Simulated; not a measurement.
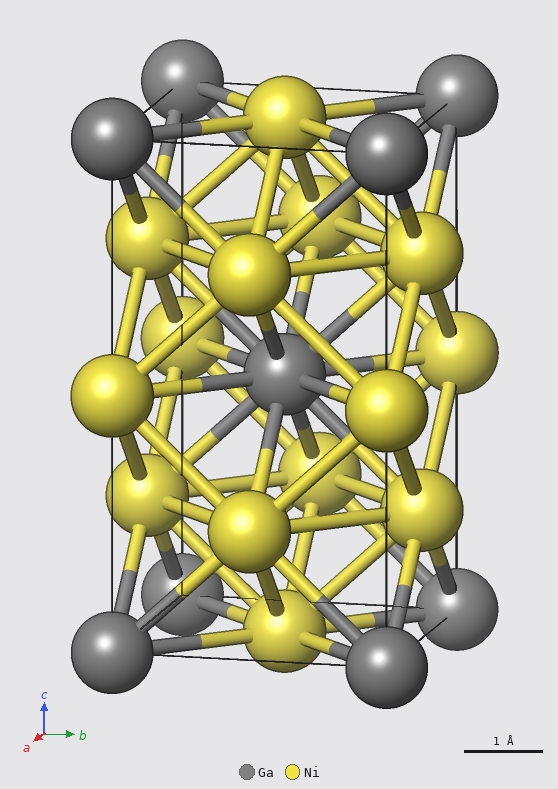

A ball-and-stick picture of a crystal structure, seen slightly off an axis. Thin lines show the conventional unit cell, with boundary atoms drawn in all their periodic places. Cell: a = 3.68 Å, b = 3.68 Å, c = 6.82 Å, α = 90.00°, β = 90.00°, γ = 90.00°.

The model was built from a structure listed in the Materials Project. Earlier steps of the study may have refined or changed the cell and positions. It was the input of a calculation with the program.

Describe the crystal.

The stoichiometry is GaNi3. It belongs to space group I4/mmm (No. 139) and has a body-centred tetragonal lattice. The cell comprises 2 formula units: 2 Ga, 6 Ni. Ga is linked to twelve Ni in a cuboctahedral arrangement at about 2.5 to 2.6 Å. Around each Ni lie eight Ni and four Ga in a cuboctahedral arrangement (about 2.5 to 2.6 Å to Ni, 2.5 to 2.6 Å to Ga). The bonds build a three-dimensional framework.

Computational set-up: unnamed code, DFT LDA, scalar-relativistic, plane waves, PAW, E_cut = 420 eV, k-points about 0.15 Å⁻¹ apart, Gaussian smearing of 0.1 eV, no spin polarisation (a spin-restricted run, not always the ground state).

What is the electronic character?

A metal: bands cross the Fermi level.

Predict the Bader charges.

Ga +0.40 e; Ni -0.14 e.

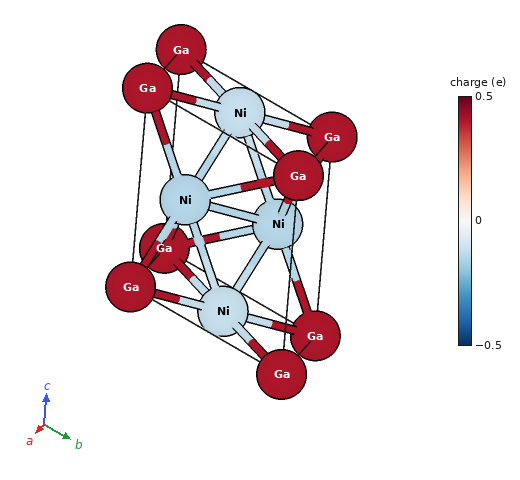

The atoms coloured by those charges. The run's cell of 4 atoms is drawn in a reduced setting, so axes and origin can differ from the first picture.

Does the calculation find this structure at rest?

No. All forces vanish to within 0.01 eV/Å. The pressure is -15.1 GPa, so the cell would contract.

Run time: the LDA single point behind this (4 atoms in its input) needed 2.9 min of wall time on one thread of Arm Neoverse V1. The command was `dft run input.yaml --threads 1 --pin off --max-ram 2560MiB --backend cpu --events-out ev --progress --plain --runs-dir out`. The host was shared, so the time is rough. The program was a development build.
